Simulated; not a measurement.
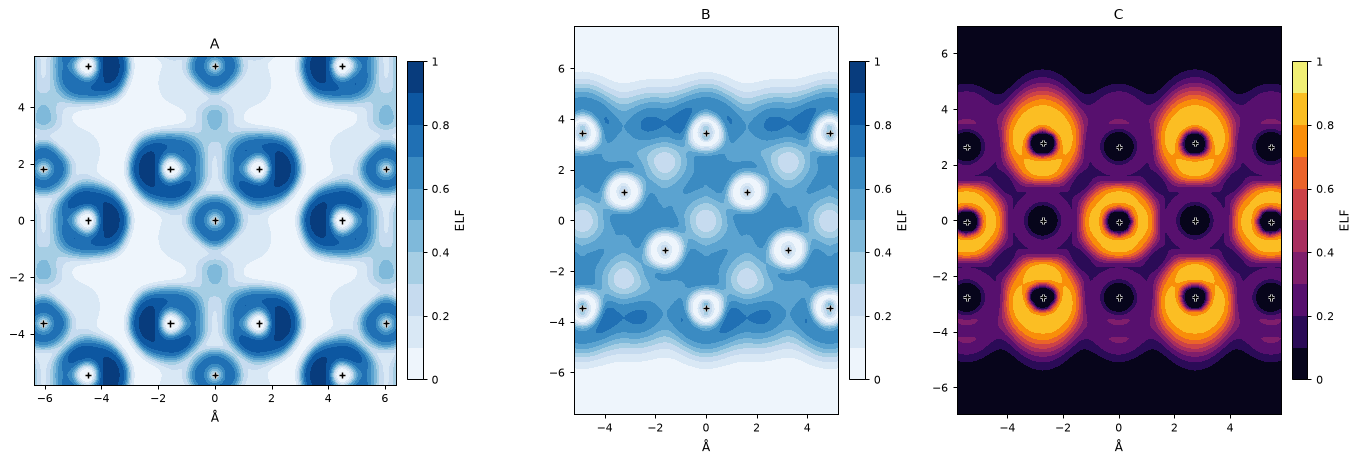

The ELF of 3 systems, each on a plane through atoms (crosses mark nuclei in the plane).

Level of theory: DFT PBE+D3(BJ), scalar-relativistic, plane waves, PAW.

System 1: InP (slab), the (110) plane of the calculation cell, a cut from vacuum to vacuum. 

```
CELL_PARAMETERS angstrom
7.73375 0.00000 0.00000
0.00000 7.73375 0.00000
0.00000 0.00000 21.46858
ATOMIC_POSITIONS crystal
In 0.25000 0.25000 0.37264
In 0.25000 0.75000 0.37264
In 0.75000 0.25000 0.37264
In 0.75000 0.75000 0.37264
P 0.50000 0.50000 0.37264
P 0.50000 0.00000 0.37264
P 0.00000 0.50000 0.37264
P 0.00000 0.00000 0.37264
In 0.50000 0.50000 0.50130
In 0.50000 0.00000 0.50130
In 0.00000 0.50000 0.50130
In 0.00000 0.00000 0.50130
P 0.75000 0.75000 0.49934
P 0.75000 0.25000 0.49934
P 0.25000 0.75000 0.49934
P 0.25000 0.25000 0.49934
In 0.75000 0.75000 0.62502
In 0.75000 0.25000 0.62502
In 0.25000 0.75000 0.62502
In 0.25000 0.25000 0.62502
P 0.00000 0.00000 0.63048
P 0.00000 0.50000 0.63048
P 0.50000 0.00000 0.63048
P 0.50000 0.50000 0.63048
```

System 2: MoS2, the (110) plane of the conventional cell. Space group P6₃/mmc; computed without spin polarisation.

```cif
data_structure
_symmetry_space_group_name_H-M 'P 1'
_symmetry_Int_Tables_number 1
_cell_length_a 3.1494
_cell_length_b 3.1494
_cell_length_c 12.0908
_cell_angle_alpha 90.000
_cell_angle_beta 90.000
_cell_angle_gamma 120.000
_cell_volume 103.85
loop_
_atom_site_label
_atom_site_type_symbol
_atom_site_fract_x
_atom_site_fract_y
_atom_site_fract_z
_atom_site_occupancy
Mo1 Mo 0.33333 0.66667 0.25000 1
Mo2 Mo 0.66667 0.33333 0.75000 1
S1 S 0.33333 0.66667 0.62049 1
S2 S 0.66667 0.33333 0.12049 1
S3 S 0.33333 0.66667 0.87951 1
S4 S 0.66667 0.33333 0.37951 1
```

System 3: Al (slab), the (110) plane of the calculation cell, a cut from vacuum to vacuum. 

```cif
data_structure
_symmetry_space_group_name_H-M 'P 1'
_symmetry_Int_Tables_number 1
_cell_length_a 5.6324
_cell_length_b 5.6324
_cell_length_c 23.8983
_cell_angle_alpha 90.000
_cell_angle_beta 90.000
_cell_angle_gamma 120.000
_cell_volume 656.58
loop_
_atom_site_label
_atom_site_type_symbol
_atom_site_fract_x
_atom_site_fract_y
_atom_site_fract_z
_atom_site_occupancy
Al1 Al 0.33333 0.16667 0.35567 1
Al2 Al 0.33333 0.66667 0.35567 1
Al3 Al 0.83333 0.16667 0.35567 1
Al4 Al 0.83333 0.66667 0.35567 1
Al5 Al 0.66667 0.33333 0.45189 1
Al6 Al 0.66667 0.83333 0.45189 1
Al7 Al 0.16667 0.33333 0.45189 1
Al8 Al 0.16667 0.83333 0.45189 1
Al9 Al 0.00000 0.50000 0.54755 1
Al10 Al 0.00000 0.00000 0.54755 1
Al11 Al 0.50000 0.50000 0.54755 1
Al12 Al 0.50000 0.00000 0.54755 1
Al13 Al 0.33333 0.66667 0.64503 1
Al14 Al 0.33333 0.16667 0.64503 1
Al15 Al 0.83333 0.66667 0.64503 1
Al16 Al 0.83333 0.16667 0.64503 1
```

Q: Which map belongs to which system?

A: Panel A is system 2, MoS2: the plane holds Mo and S. Mo–S (2.40 Å): the ELF peaks at about 0.85 in the valence shell of S, 0.8 Å from its nucleus, and is about 0.45 at the midpoint. Panel B is system 3, Al: the plane holds Al. Al–Al (2.82 Å): the ELF peaks at about 0.65 between the atoms. Panel C is system 1, InP: the plane holds In and P. In–P (2.72 Å): the ELF peaks at about 0.90 in the valence shell of P, 0.9 Å from its nucleus, and is about 0.45 at the midpoint.

Wall-clock times: PBE+D3(BJ) cell relaxation (6 atoms), 29 s on one thread; PBE+D3(BJ) relaxation (2 runs, 16 to 24 atoms), 33 to 69 s each on 2 to 4 threads. They ran on various Arm Neoverse and Intel Xeon processors. Launch command of the longest: `dft run input.yaml --threads 4 --pin off --max-ram 10240MiB --backend cpu --events-out ev --progress --plain --runs-dir out`. The times give a sense of scale, and aren't a controlled comparison. The hosts were shared, and the program was a development build.
